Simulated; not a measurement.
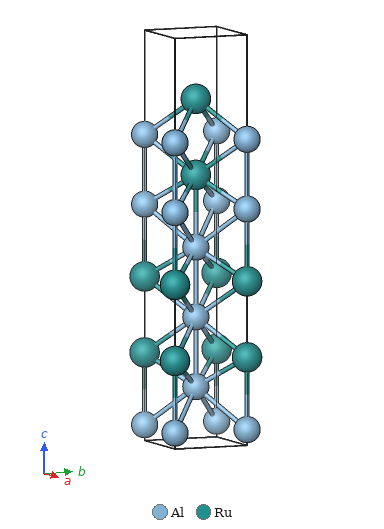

Shown here is a ball-and-stick view of the crystal, taken slightly off an axis. One conventional unit cell is framed, with atoms on its boundary repeated.

It has the composition Al3Ru2. The symmetry is that of P4mm (No. 99), on a primitive tetragonal lattice. With Z = 2, the cell contains 6 Al, 4 Ru. By contacts within bonding range, the coordination numbers are Al 5 to 10 (mean 8.8) and Ru 4 to 9 (mean 7.8). Some metal-metal contacts may not be counted.

Starting structure: a structure listed in the Materials Project. The crystal was then opened or pressed together across a cut. It was run through an electronic-structure code as a DFT input.

At this level of theory the cell isn't at rest (stretched, at -5 GPa and forces up to 1.3 eV/Å), so its distances can differ from those at equilibrium, the more so the softer the solid.

Timing: the PBEsol single point behind this (10 atoms in its input) took 33 s of wall time on 2 threads of Intel Xeon Platinum 8259CL (Skylake/Cascade Lake), with a peak memory of 0.87 GiB. The host was shared, so the time is rough. The program was a development build.
